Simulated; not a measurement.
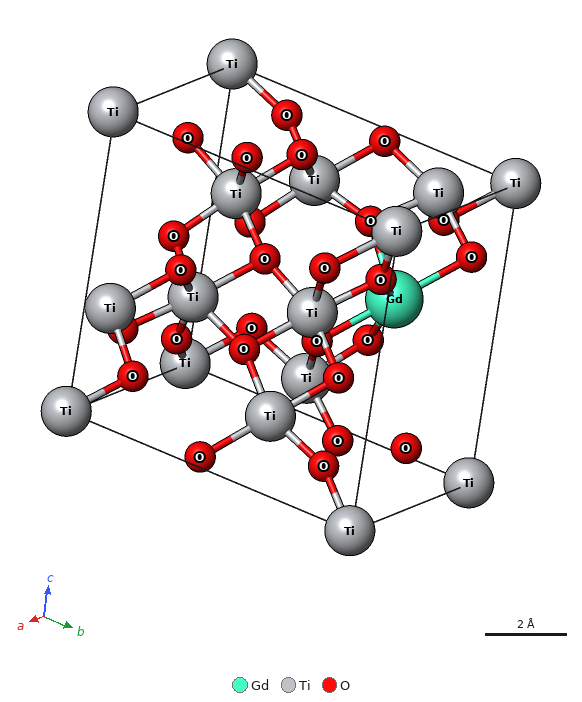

The structure as given in the input (ball-and-stick view of the cell of the calculation, seen slightly off an axis). Near neighbours in the crystal (not all of them lie inside the picture): Gd has 6 O at 2.15 to 2.27 Å; Ti has 6 O at 1.87 to 2.09 Å; O has 1 Gd at 2.15 to 2.27 Å and 2 Ti at 1.87 to 1.94 Å; O has 3 Ti at 1.87 to 2.09 Å.

Geometry relaxation, with input and output: GdTi9O20 (charge −1) (part 1 of 4)

GdTi9O20 (defect cell, 30 atoms in the cell, total charge −1), computed with DFT PBE, scalar-relativistic, plane waves, PAW, spin-polarised.

The structure derives from a Materials Project entry. It belongs to a series of runs on one base structure; here: Gd_Ti, charge -1, atoms relaxed at the host's cell. Figures and captions count atoms from 1; the log counts them from 0 in places.

## Output
```
Gd: projections on atomic orbitals take those of the free atom [Kr 4d10] 4f7 5s2 5p6 5d1 6s2, of charge +0.00 (hamiltonian.pseudopotentials.projection_atoms); the dataset's partial waves leave at most 2.5e-4 of an orbital's norm unspanned inside its sphere
Engine: dft, aarch64-unknown-linux-gnu
Pseudopotentials: kind: paw
Pseudopotential: Gd, paw, valence charge 18, recommended cutoff 420 eV (normal), Gd.paw
Pseudopotential: Ti, paw, valence charge 12, recommended cutoff 420 eV (normal), Ti.paw
Pseudopotential: O, paw, valence charge 6, recommended cutoff 420 eV (normal), O.paw
Functional definition: PBE
  parameter kappa = 0.804
  parameter beta = 0.06672455060314922
  exchange = pbe_x(kappa = kappa, mu = beta*pi^2/3)
  correlation = pbe_c(beta = beta)
Crystal: 30 atoms, lattice volume = 349.941 Å³
Basis set: ecut = 420 eV, 6805 PW (Γ), exchange–correlation on 108×108×108 points (8 copies of the dense FFT grid, shifted against one another)
Bands: 157, of which v1, the nominal top of the filled ones, is band 124 counted from 1 (123 counted from 0)
Symmetry: 4 space group operations
Space group: I-4 (ITA 82), of the structure as read, at distance tolerance 7.0e-5 Å
Magnetic group: BNS 82.39 (UNI 699), of the structure as read, at distance tolerance 7.0e-5 Å
k-points: 3 of 8 (time reversal used)
Non-local potential: Gd, projectors of the file, l = 0: 3, l = 1: 2, l = 2: 2, l = 3: 3
Non-local potential: Ti, projectors of the file, l = 0: 3, l = 1: 2, l = 2: 3, l = 3: 1
Non-local potential: O, projectors of the file, l = 0: 2, l = 1: 2, l = 2: 1
PAW form: soft (Blöchl's): semilocal exchange-correlation on the pseudo side does not see the compensation charge
PAW one-centre angular grid: Gd, 590 points (default); XC on 64 Gauss nodes
PAW one-centre angular grid: Ti, 590 points (default); XC on 64 Gauss nodes
PAW one-centre angular grid: O, 110 points (default); XC on 64 Gauss nodes
Initial density: superposition of atomic densities (chi_scale 0.1, normalization cell, long waves kept (reshape's long-wave potential 0.11 eV rms))
Starting moments: Σ|m| = 7 μB on 1 of 30 sites
Initial wavefunctions: pseudopotential atomic-orbital guess
Functional: x = pbe(κ = 0.804, μ = 0.2195149727645171), c = pbe(β = 0.06672455060314922)
SCF iter   1: F=—  HF=-43227.157291 eV  |F-HF|=—  |Δ(HF+E_count)|=         —  Δρ=2.64e-1 (↑9.36e-2 ↓2.64e-1)  dr2=6.54e2  dr2_m=2.76e1  M=0.020 μB ∫|m|=0.684 μB  β_m=0.02  ethr=3.10e-3  ⟨swp⟩=5.7  Hψ=3436  notcnv=0  defer=26
Mixer restart at iter 1: flushing history
preconditioner: auto → Resta (q_TF=auto, 2.574 Å⁻¹)  ε∞=7.3  [insulator: Δε(μ)=0.053 eV  Ē_g=10.442 eV  σ=0.020 eV  W_gap=0.94  n_scr=102 (ndim 8)  ℏωp=26.1 eV  f_vac=0.000  D(μ)=3.55/eV (n_scr^D=14)  ε∞_Penn≈7.3]
spin=Collinear: Resta preconditioning applied to the charge; magnetization (m = ρ↑ − ρ↓) channel mixes plain (no charge-response kernel on spin).
SCF iter   2: F=—  HF=-43212.102311 eV  |F-HF|=—  |Δ(HF+E_count)|=    1.51e1  Δρ=1.28e-1 (↑8.49e-2 ↓1.28e-1)  dr2=2.43e2  dr2_m=4.08e0  M=3.829 μB ∫|m|=3.848 μB  β_m=0.04  ethr=3.10e-3  ⟨swp⟩=2.7  Hψ=1413  notcnv=0  defer=111
Mixer restart at iter 2: flushing history
SCF iter   3: F=—  HF=-43210.120075 eV  |F-HF|=—  |Δ(HF+E_count)|=    1.98e0  Δρ=9.05e-2 (↑7.76e-2 ↓9.05e-2)  dr2=1.72e1  dr2_m=1.97e1  M=7.000 μB ∫|m|=7.072 μB  β_m=0.19  ethr=3.10e-3  ⟨swp⟩=2.5  Hψ=1261  notcnv=0  defer=128
Mixer restart at iter 3: flushing history
SCF iter   4: F=—  HF=-43209.394932 eV  |F-HF|=—  |Δ(HF+E_count)|=   7.25e-1  Δρ=7.53e-2 (↑6.47e-2 ↓7.53e-2)  dr2=1.47e1  dr2_m=1.32e1  M=7.000 μB ∫|m|=7.043 μB  β_m=0.33  ethr=3.10e-3  ⟨swp⟩=1.5  Hψ=1296  notcnv=0  defer=153
Mixer restart at iter 4: flushing history
SCF iter   5: F=—  HF=-43208.235495 eV  |F-HF|=—  |Δ(HF+E_count)|=    1.16e0  Δρ=5.42e-2 (↑4.71e-2 ↓5.42e-2)  dr2=1.15e1  dr2_m=6.36e0  M=7.000 μB ∫|m|=7.019 μB  β_m=0.62  ethr=3.10e-3  ⟨swp⟩=2.0  Hψ=1668  notcnv=0  defer=161
Mixer restart at iter 5: flushing history
SCF iter   6: F=—  HF=-43206.707742 eV  |F-HF|=—  |Δ(HF+E_count)|=    1.53e0  Δρ=2.89e-2 (↑2.58e-2 ↓2.89e-2)  dr2=7.62e0  dr2_m=1.19e0  M=7.000 μB ∫|m|=7.010 μB  β_m=1.00  ethr=3.10e-3  ⟨swp⟩=2.0  Hψ=1651  notcnv=0  defer=161
SCF iter   7: F=—  HF=-43206.371571 eV  |F-HF|=—  |Δ(HF+E_count)|=   3.36e-1  Δρ=1.10e-2 (↑9.28e-3 ↓1.10e-2)  dr2=1.40e0  dr2_m=5.15e-2  M=7.000 μB ∫|m|=7.021 μB  β_m=0.30  ethr=3.08e-3  ⟨swp⟩=3.3  Hψ=1935  notcnv=0  defer=146
Mixer restart at iter 7: flushing history
spin-set hold released at iteration 7 (site moments contracting): the magnetisation degrees of freedom join the quasi-Newton model from the next iteration; the mixer history was flushed
SCF iter   8: F=—  HF=-43208.012965 eV  |F-HF|=—  |Δ(HF+E_count)|=    1.64e0  Δρ=7.97e-3 (↑7.12e-3 ↓7.97e-3)  dr2=9.03e-1  dr2_m=2.77e-2  M=7.000 μB ∫|m|=7.017 μB  β_m=0.65  ethr=5.66e-4  ⟨swp⟩=3.0  Hψ=1714  notcnv=0  defer=146
SCF iter   9: F=—  HF=-43209.614591 eV  |F-HF|=—  |Δ(HF+E_count)|=    1.60e0  Δρ=5.39e-3 (↑5.39e-3 ↓3.84e-3)  dr2=2.99e-1  dr2_m=3.89e-3  M=7.000 μB ∫|m|=7.034 μB  β_m=0.55  ethr=3.66e-4  ⟨swp⟩=3.3  Hψ=1702  notcnv=0  defer=152
SCF iter  10: F=—  HF=-43209.553420 eV  |F-HF|=—  |Δ(HF+E_count)|=   6.12e-2  Δρ=1.64e-3 (↑1.61e-3 ↓1.64e-3)  dr2=5.89e-2  dr2_m=1.91e-4  M=7.000 μB ∫|m|=7.027 μB  β_m=0.78  ethr=1.21e-4  ⟨swp⟩=3.2  Hψ=1701  notcnv=0  defer=153
SCF iter  11: F=—  HF=-43209.577720 eV  |F-HF|=—  |Δ(HF+E_count)|=   2.43e-2  Δρ=1.30e-3 (↑1.29e-3 ↓1.30e-3)  dr2=2.63e-2  dr2_m=4.22e-6  M=7.000 μB ∫|m|=7.027 μB  β_m=0.70  ethr=2.38e-5  ⟨swp⟩=2.8  Hψ=1490  notcnv=0  defer=153
SCF iter  12: F=—  HF=-43209.579593 eV  |F-HF|=—  |Δ(HF+E_count)|=   1.87e-3  Δρ=4.95e-4 (↑4.95e-4 ↓4.79e-4)  dr2=3.67e-3  dr2_m=3.03e-5  M=7.000 μB ∫|m|=7.029 μB  β_m=0.67  ethr=1.07e-5  ⟨swp⟩=2.7  Hψ=1237  notcnv=0  defer=153
SCF iter  13: F=—  HF=-43209.580671 eV  |F-HF|=—  |Δ(HF+E_count)|=   1.08e-3  Δρ=1.84e-4 (↑1.57e-4 ↓1.84e-4)  dr2=5.33e-4  dr2_m=3.76e-6  M=7.000 μB ∫|m|=7.028 μB  β_m=0.83  ethr=1.49e-6  ⟨swp⟩=2.0  Hψ=1663  notcnv=0  defer=153
SCF iter  14: F=—  HF=-43209.581366 eV  |F-HF|=—  |Δ(HF+E_count)|=   6.95e-4  Δρ=1.72e-4 (↑1.72e-4 ↓1.71e-4)  dr2=3.63e-4  dr2_m=7.89e-8  M=7.000 μB ∫|m|=7.028 μB  β_m=0.63  ethr=2.16e-7  ⟨swp⟩=2.0  Hψ=1476  notcnv=0  defer=153
SCF iter  15: F=-43209.581340 eV  HF=-43209.581331 eV  |F-HF|=9.19e-6  |Δ(HF+E_count)|=   3.47e-5  Δρ=2.02e-5 (↑2.02e-5 ↓2.02e-5)  dr2=5.61e-6  dr2_m=8.66e-8  M=7.000 μB ∫|m|=7.028 μB  ethr=9.11e-9  ⟨swp⟩=16.0  Hψ=9094  notcnv=0
SCF 1 converged in 15 iterations: F = -43209.581340 eV  dr2 = 5.61e-6
  greatest PAW one-centre occupation: 1.000 electrons in one spin orbital (limit 2), on the Gd atom at site 0 (counted from 0), in its partial waves of l = 0
relax step   1: F+E_penalty+E_count = -43209.58134046 eV  Δ(F+E_penalty+E_count) = +0.000e0 eV  max|allowed force component| = 5.982e-1 eV/Å  Δτ_max = 0.0000 Å  (15 SCF iters, dr2 threshold 2.25e-5 eV, accepted)
Initial density: handed on by an earlier stage of this run
Starting moments: Σ|m| = 7 μB on 1 of 30 sites; this step starts from the density that it was given
Initial wavefunctions: those handed on with the density
iter 1 solved again at ethr=3.00e-6 eV; its pass at ethr=3.10e-3 eV (dr2=7.41e-3 eV) is discarded
SCF iter   1: F=—  HF=-43209.630329 eV  |F-HF|=—  |Δ(HF+E_count)|=         —  Δρ=8.73e-4 (↑8.71e-4 ↓8.73e-4)  dr2=7.61e-3  dr2_m=8.30e-7  M=7.000 μB ∫|m|=7.028 μB  β_m=0.30  ethr=3.00e-6  ⟨swp⟩=2.0  Hψ=2613  notcnv=0  defer=152
preconditioner: auto → Resta (q_TF=auto, 2.574 Å⁻¹)  ε∞=7.7  [insulator: Δε(μ)=2.287 eV  Ē_g=10.085 eV  σ=0.020 eV  W_gap=1.00  n_scr=102 (ndim 8)  ℏωp=26.1 eV  f_vac=0.103  D(μ)=0.00/eV (n_scr^D=0)  ε∞_Penn≈7.7]
spin=Collinear: Resta preconditioning applied to the charge; magnetization (m = ρ↑ − ρ↓) channel mixes plain (no charge-response kernel on spin).
SCF iter   2: F=—  HF=-43209.629447 eV  |F-HF|=—  |Δ(HF+E_count)|=   8.82e-4  Δρ=5.34e-4 (↑5.34e-4 ↓5.33e-4)  dr2=2.43e-3  dr2_m=4.93e-7  M=7.000 μB ∫|m|=7.028 μB  β_m=0.43  ethr=3.00e-6  ⟨swp⟩=2.0  Hψ=1197  notcnv=0  defer=152
SCF iter   3: F=—  HF=-43209.629208 eV  |F-HF|=—  |Δ(HF+E_count)|=   2.40e-4  Δρ=2.53e-4 (↑2.53e-4 ↓2.53e-4)  dr2=6.77e-4  dr2_m=9.00e-8  M=7.000 μB ∫|m|=7.028 μB  β_m=0.57  ethr=9.84e-7  ⟨swp⟩=1.2  Hψ=863  notcnv=0  defer=152
SCF iter   4: F=—  HF=-43209.629146 eV  |F-HF|=—  |Δ(HF+E_count)|=   6.15e-5  Δρ=5.39e-5 (↑5.38e-5 ↓5.39e-5)  dr2=5.50e-5  dr2_m=3.31e-9  M=7.000 μB ∫|m|=7.028 μB  β_m=0.66  ethr=2.74e-7  ⟨swp⟩=2.2  Hψ=1248  notcnv=0  defer=152
SCF iter   5: F=-43209.629141 eV  HF=-43209.629148 eV  |F-HF|=6.79e-6  |Δ(HF+E_count)|=   1.76e-6  Δρ=3.48e-5 (↑3.46e-5 ↓3.48e-5)  dr2=1.91e-5  dr2_m=3.40e-9  M=7.000 μB ∫|m|=7.028 μB  ethr=9.06e-9  ⟨swp⟩=16.0  Hψ=9312  notcnv=0
SCF 2 converged in 5 iterations: F = -43209.629141 eV  dr2 = 1.91e-5
[... from here on the iterations of each SCF are left out, up to the last one ...]
relax step   2: F+E_penalty+E_count = -43209.62914101 eV  Δ(F+E_penalty+E_count) = -4.780e-2 eV  max|allowed force component| = 2.396e-1 eV/Å  Δτ_max = 0.0196 Å  (5 SCF iters, dr2 threshold 2.24e-5 eV, accepted)
preconditioner: auto → Resta (q_TF=auto, 2.574 Å⁻¹)  ε∞=7.7  [insulator: Δε(μ)=2.317 eV  Ē_g=10.096 eV  σ=0.020 eV  W_gap=1.00  n_scr=102 (ndim 8)  ℏωp=26.1 eV  f_vac=0.103  D(μ)=0.00/eV (n_scr^D=0)  ε∞_Penn≈7.7]
spin=Collinear: Resta preconditioning applied to the charge; magnetization (m = ρ↑ − ρ↓) channel mixes plain (no charge-response kernel on spin).
SCF 3 converged in 6 iterations: F = -43209.645470 eV  dr2 = 3.25e-6
  Residual-converged pass: ⟨swp⟩=1.0  Hψ=966  notcnv=0  max |occ|·‖R‖ = 7.1e-9 eV (tolerance 1.0e-8 eV)  dr2=3.25e-6  dr2_m=3.49e-10  dr2_onsite=2.85e-7  max |Δocc| = 0.0e0
relax step   3: F+E_penalty+E_count = -43209.64546962 eV  Δ(F+E_penalty+E_count) = -1.633e-2 eV  max|allowed force component| = 1.006e-1 eV/Å  Δτ_max = 0.0146 Å  (6 SCF iters, dr2 threshold 3.59e-6 eV, accepted)
preconditioner: auto → Resta (q_TF=auto, 2.574 Å⁻¹)  ε∞=7.7  [insulator: Δε(μ)=2.326 eV  Ē_g=10.101 eV  σ=0.020 eV  W_gap=1.00  n_scr=102 (ndim 8)  ℏωp=26.1 eV  f_vac=0.104  D(μ)=0.00/eV (n_scr^D=0)  ε∞_Penn≈7.7]
spin=Collinear: Resta preconditioning applied to the charge; magnetization (m = ρ↑ − ρ↓) channel mixes plain (no charge-response kernel on spin).
SCF 4 converged in 7 iterations: F = -43209.648392 eV  dr2 = 5.85e-7
relax step   4: F+E_penalty+E_count = -43209.64839166 eV  Δ(F+E_penalty+E_count) = -2.922e-3 eV  max|allowed force component| = 1.123e-1 eV/Å  Δτ_max = 0.0361 Å  (7 SCF iters, dr2 threshold 1.62e-6 eV, accepted)
preconditioner: auto → Resta (q_TF=auto, 2.574 Å⁻¹)  ε∞=7.7  [insulator: Δε(μ)=2.340 eV  Ē_g=10.102 eV  σ=0.020 eV  W_gap=1.00  n_scr=102 (ndim 8)  ℏωp=26.1 eV  f_vac=0.104  D(μ)=0.00/eV (n_scr^D=0)  ε∞_Penn≈7.7]
spin=Collinear: Resta preconditioning applied to the charge; magnetization (m = ρ↑ − ρ↓) channel mixes plain (no charge-response kernel on spin).
SCF 5 converged in 7 iterations: F = -43209.653581 eV  dr2 = 1.25e-7
relax step   5: F+E_penalty+E_count = -43209.65358148 eV  Δ(F+E_penalty+E_count) = -5.190e-3 eV  max|allowed force component| = 3.026e-2 eV/Å  Δτ_max = 0.0084 Å  (7 SCF iters, dr2 threshold 2.22e-6 eV, accepted)
SCF iter   1: F=—  HF=-43209.654631 eV  |F-HF|=—  |Δ(HF+E_count)|=         —  Δρ=2.40e-4 (↑2.40e-4 ↓2.40e-4)  dr2=5.83e-4  dr2_m=4.21e-7  M=7.000 μB ∫|m|=7.029 μB  β_m=0.30  ethr=3.46e-6  ⟨swp⟩=2.0  Hψ=1675  notcnv=0  defer=156
preconditioner: auto → Resta (q_TF=auto, 2.574 Å⁻¹)  ε∞=7.7  [insulator: Δε(μ)=2.353 eV  Ē_g=10.103 eV  σ=0.020 eV  W_gap=1.00  n_scr=102 (ndim 8)  ℏωp=26.1 eV  f_vac=0.104  D(μ)=0.00/eV (n_scr^D=0)  ε∞_Penn≈7.7]
spin=Collinear: Resta preconditioning applied to the charge; magnetization (m = ρ↑ − ρ↓) channel mixes plain (no charge-response kernel on spin).
SCF iter   2: F=—  HF=-43209.654586 eV  |F-HF|=—  |Δ(HF+E_count)|=   4.52e-5  Δρ=1.75e-4 (↑1.75e-4 ↓1.75e-4)  dr2=3.07e-4  dr2_m=2.11e-7  M=7.000 μB ∫|m|=7.029 μB  β_m=0.65  ethr=2.36e-7  ⟨swp⟩=1.0  Hψ=1086  notcnv=0  defer=156
SCF iter   3: F=—  HF=-43209.654569 eV  |F-HF|=—  |Δ(HF+E_count)|=   1.67e-5  Δρ=7.68e-5 (↑7.66e-5 ↓7.68e-5)  dr2=7.65e-5  dr2_m=5.06e-9  M=7.000 μB ∫|m|=7.029 μB  β_m=0.58  ethr=1.24e-7  ⟨swp⟩=2.0  Hψ=1190  notcnv=0  defer=156
SCF iter   4: F=—  HF=-43209.654367 eV  |F-HF|=—  |Δ(HF+E_count)|=   2.03e-4  Δρ=1.77e-5 (↑1.77e-5 ↓1.77e-5)  dr2=2.81e-6  dr2_m=8.70e-10  M=7.000 μB ∫|m|=7.029 μB  β_m=0.70  ethr=3.10e-8  ⟨swp⟩=2.0  Hψ=1220  notcnv=0  defer=156
SCF iter   5: F=—  HF=-43209.654368 eV  |F-HF|=—  |Δ(HF+E_count)|=   1.10e-6  Δρ=7.74e-6 (↑7.74e-6 ↓7.74e-6)  dr2=8.62e-7  dr2_m=4.90e-11  M=7.000 μB ∫|m|=7.029 μB  β_m=0.73  ethr=1.14e-9  ⟨swp⟩=2.0  Hψ=1526  notcnv=0  defer=156
SCF iter   6: F=—  HF=-43209.654368 eV  |F-HF|=—  |Δ(HF+E_count)|=   2.46e-7  Δρ=3.77e-6 (↑3.77e-6 ↓3.76e-6)  dr2=1.73e-7  dr2_m=7.93e-12  M=7.000 μB ∫|m|=7.029 μB  β_m=0.68  ethr=3.49e-10  ⟨swp⟩=2.0  Hψ=1526  notcnv=0  defer=156
SCF iter   7: F=-43209.654368 eV  HF=-43209.654368 eV  |F-HF|=9.36e-9  |Δ(HF+E_count)|=   1.04e-8  Δρ=1.36e-6 (↑1.34e-6 ↓1.36e-6)  dr2=2.56e-8  dr2_m=6.41e-12  M=7.000 μB ∫|m|=7.029 μB  ethr=4.05e-11  ⟨swp⟩=12.8  Hψ=6482  notcnv=0
SCF 6 converged in 7 iterations: F = -43209.654368 eV  dr2 = 2.56e-8
relax step   6: F+E_penalty+E_count = -43209.65436795 eV  Δ(F+E_penalty+E_count) = -7.865e-4 eV  max|allowed force component| = 1.433e-2 eV/Å  Δτ_max = 0.0068 Å  (7 SCF iters, accepted)
```

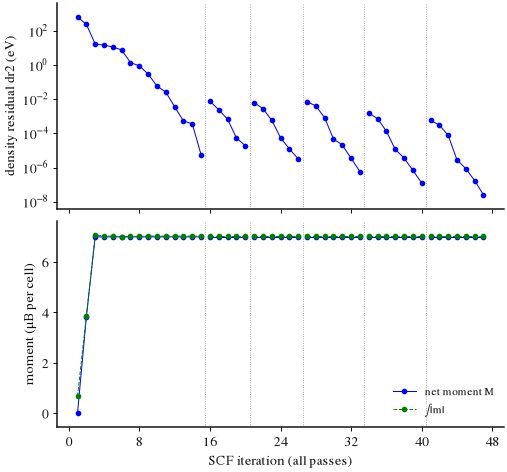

Convergence of the self-consistent field: density residual dr2 and magnetic moment against the SCF iteration. The dotted lines part the SCF passes of the relaxation: geometry steps, rejected trials and re-solves on a re-selected basis. The 6 passes take 5 to 15 iterations each, 47 in all. The net moment goes from 0.0 to 7.0 μB per cell.

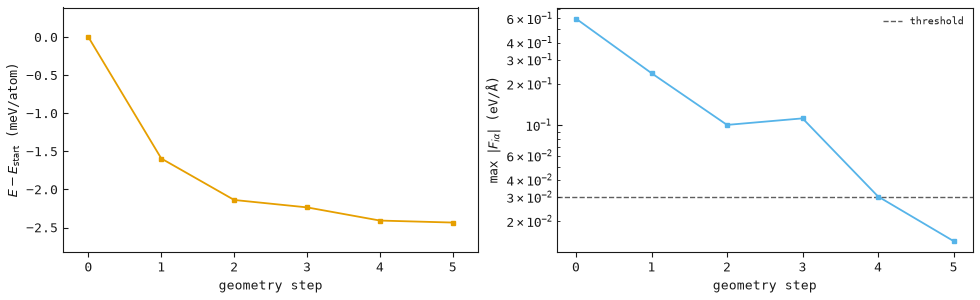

Progress of the relaxation, step by step (the first geometry is step 0 here and step 1 in the log).

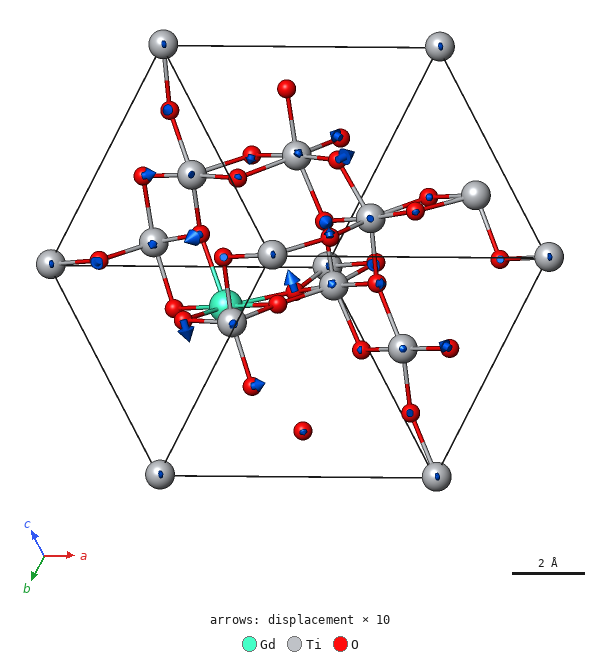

The starting structure with the displacements as blue arrows, magnified 10 times (ball-and-stick view of the cell of the calculation, seen at an oblique angle). Over 5 geometry steps the energy falls by 2.4 meV per atom. The largest force component goes from 0.6 to 0.014 eV/Å. The largest moves, 0.067 Å, are those of O11, O13, O22 and O25. Largest moves by element: O 0.067 Å, Ti 0.024 Å. Gd stays in place. The cell stays as it was. Distances before and after: Ti2–O17 2.087 → 2.039 Å, Ti10–O17 1.990 → 2.011 Å, Ti2–O27 1.982 → 1.999 Å, Ti10–O30 1.874 → 1.858 Å. Among the angles that change: O11–Ti5–O24 98.9° → 96.8°. (Atoms are counted from 1 in the order of the input.)

```
SCF converged after 7 iterations
Magnetization: 7.0000 μB (127.0000 up, 120.0000 down)
Absolute magnetization: 7.0299 μB (∫|ρ↑−ρ↓|, with the PAW one-centre terms)
Spin contamination: 0.0073 ħ² per cell (⟨S²⟩ above its minimum at these occupations)
Per-site moments (μB) at R_I (Å): [(6.684809337848233, 0.8827164031190055), (0.0023533860361612874, 0.7710801521446653), (0.002353386036160941, 0.7710801521446651), (0.0023533860361610918, 0.7710801521446652), (0.0023533860361612635, 0.7710801521446659), (0.002265366557796961, 0.7662351918888498), (0.0022653665577973443, 0.7662351918888498), (0.0022653665577969887, 0.7662351918888507), (0.0003006322674806105, 0.7907540988137106), (0.002265366557797064, 0.7662351918888507), (0.0011988998949720028, 0.7710801521446659), (0.000963357953717698, 0.785652265174862), (0.0011988998949708516, 0.7710801521446651), (0.0005290681454044406, 0.7937398204801341), (0.0009633579537179643, 0.7856522651748621), (0.0029800660599696967, 0.7934483740809817), (0.0019546140779372104, 0.7662351918888507), (0.0005351334536583536, 0.790754098813712), (0.001954614077936967, 0.7662351918888498), (0.0005351334536584182, 0.7907540988137106), (0.0009633579537187229, 0.7856522651748628), (0.0011988998949709264, 0.7710801521446652), (0.0009633579537182257, 0.785652265174862), (0.0005290681454051588, 0.7937398204801336), (0.0011988998949705144, 0.7710801521446653), (0.002980066059969028, 0.793448374080982), (0.0005351334536583541, 0.7907540988137116), (0.0019546140779371332, 0.7662351918888498), (0.0005351334536581615, 0.7907540988137112), (0.001954614077936338, 0.7662351918888507)]
Free energy (F): -43209.654368 eV
Harris-Foulkes:  -43209.654368 eV  (|F-HF|=9.36e-9)
Internal energy: -43209.654368 eV  (E = F + TS)
E sigma→0 (E₀):  -43209.654368 eV
Fermi energy:    8.885939 eV
--- Per-component energies (eV) ---
  E_band       = -2030.735779
  E_kinetic    = 6408.558141
  E_local      = -19076.355367  (includes V_loc(G=0)·N_el)
  E_nonlocal   = 1273.112254
  E_hartree    = 7479.745917
  E_xc         = -2614.909812
  E_vxc        = -3271.250286  (∫ρ·V_xc dr)
  E_paw        = -19020.426566  (= ΣΔE_a)
  E_vpaw       = -2324.344553  (= ΣTr[D̂ρ^β])
  E_aug_tail   = 0.050797  (compensation charges beyond the density's cutoff)
  E_ewald      = -17659.429732
  E_smearing   = -0.000000  (= −TS)
  E_closure    = 0.000000  (closes the sum)
  E_deformation_potential = -17.539256  (in the stress; not in F)
  Σ components = -43209.654368   (vs F -43209.654368, Δ=0.00e0)
```

The PBE relaxation behind this (30 atoms in its input) needed 59 s of wall time on 8 threads of Arm Neoverse V2, with a peak memory of 1.8 GiB. Command: `dft run input.yaml --threads 8 --pin off --max-ram 16384MiB --backend cpu --events-out ev --progress --plain --runs-dir out`. The machine was shared, so the time is rough. The program was a development build.
